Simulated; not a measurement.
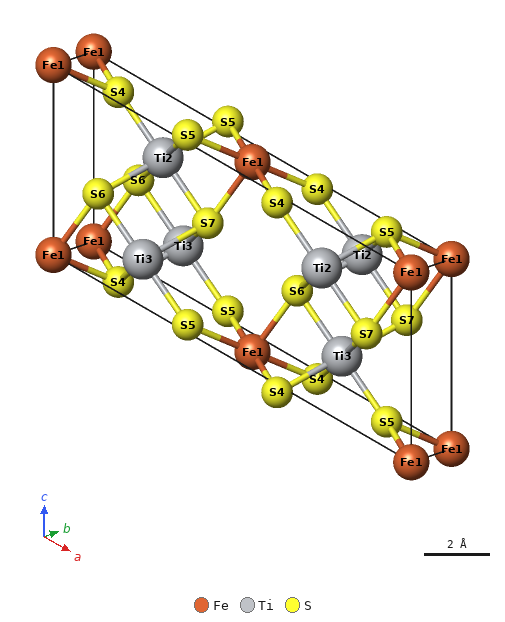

Figure 1. The structure (ball-and-stick view of the cell 2 times as large as that of the calculation, set on its symmetry axes, seen slightly off an axis; atoms are numbered from 1 in the order of the input). Near neighbours in the crystal (not all of them lie inside the picture): Fe has 6 S at 2.48 to 2.49 Å; Ti has 6 S at 2.48 Å; S has 2 Fe at 2.48 Å and 3 Ti at 2.48 Å; S has 1 Fe at 2.49 Å and 3 Ti at 2.48 Å.

# Single-point calculation, with input and output: Ti2FeS4 (part 1 of 3)

- system: Ti2FeS4 (C2/m, 7 atoms in the cell)
- method: DFT, PBEsol, PAW, plane waves, scalar-relativistic, spin-polarised

The structure derives from an entry of the Crystallography Open Database. It belongs to a series of runs on one base structure; here: a moment on one site alone, plain SCF. Figures and captions count atoms from 1; the log counts them from 0 in places.

What the program printed
```
basis.fft_grid_basis auto: the FFT boxes are laid along the combinations [[1, -1, 0], [0, 1, 0], [0, 0, 1]] of the cell's own vectors, 3.437, 6.888 and 5.953 Å long. The dense box has 24×48×40 points. Along the cell's own vectors, as sized, it would have 48×48×40, 2.00 times as many. [...]
Engine: dft, aarch64-unknown-linux-gnu
Pseudopotentials: kind: paw
Pseudopotential: Fe, paw, valence charge 16, recommended cutoff 420 eV (normal), Fe.paw
Pseudopotential: Ti, paw, valence charge 12, recommended cutoff 420 eV (normal), Ti.paw
Pseudopotential: S, paw, valence charge 6, recommended cutoff 420 eV (normal), S.paw
Functional definition: PBEsol
  exchange = pbesol_x
  correlation = pbesol_c
Crystal: 7 atoms, lattice volume = 122.231 Å³
Basis set: ecut = 420 eV, 2359 PW (Γ), FFT grids on a1−a2, a2, a3, exchange–correlation on 48×96×80 points (8 copies of the dense FFT grid, shifted against one another)
Bands: 40, of which v1, the nominal top of the filled ones, is band 32 counted from 1 (31 counted from 0)
Symmetry: 2 space group operations
Space group: Cm (ITA 8), of the structure as read, at distance tolerance 5.0e-5 Å
Magnetic group: BNS 8.32 (UNI 39), of the structure as read, at distance tolerance 5.0e-5 Å
k-points: 47 of 144 (time reversal used)
Non-local potential: Fe, projectors of the file, l = 0: 3, l = 1: 2, l = 2: 3, l = 3: 1
Non-local potential: Ti, projectors of the file, l = 0: 3, l = 1: 2, l = 2: 3, l = 3: 1
Non-local potential: S, projectors of the file, l = 0: 2, l = 1: 2, l = 2: 2
PAW form: soft (Blöchl's): semilocal exchange-correlation on the pseudo side does not see the compensation charge
PAW frozen core: Fe, regenerated for the run's functional, and the local potential with it (the file was generated under x = pbe(κ = 0.804, μ = 0.2195149727645171), c = pbe(β = 0.06672455060314922))
PAW frozen core: Ti, regenerated for the run's functional, and the local potential with it (the file was generated under x = pbe(κ = 0.804, μ = 0.2195149727645171), c = pbe(β = 0.06672455060314922))
PAW frozen core: S, regenerated for the run's functional, and the local potential with it (the file was generated under x = pbe(κ = 0.804, μ = 0.2195149727645171), c = pbe(β = 0.06672455060314922))
PAW one-centre angular grid: Fe, 590 points (default); XC on 64 Gauss nodes
PAW one-centre angular grid: Ti, 590 points (default); XC on 64 Gauss nodes
PAW one-centre angular grid: S, 110 points (default); XC on 64 Gauss nodes
Initial density: superposition of atomic densities (chi_scale 0.1, normalization cell, long waves kept (reshape's long-wave potential 0.09 eV rms))
Starting moments: Σ|m| = 1 μB on 1 of 7 sites
Initial wavefunctions: pseudopotential atomic-orbital guess
Functional: x = pbesol(κ = 0.804, μ = 0.12345679012345678), c = pbesol(β = 0.046)
```

The run behind this (7 atoms in its input) took 7.8 min on 2 threads (processor not recorded). The program was a development build.
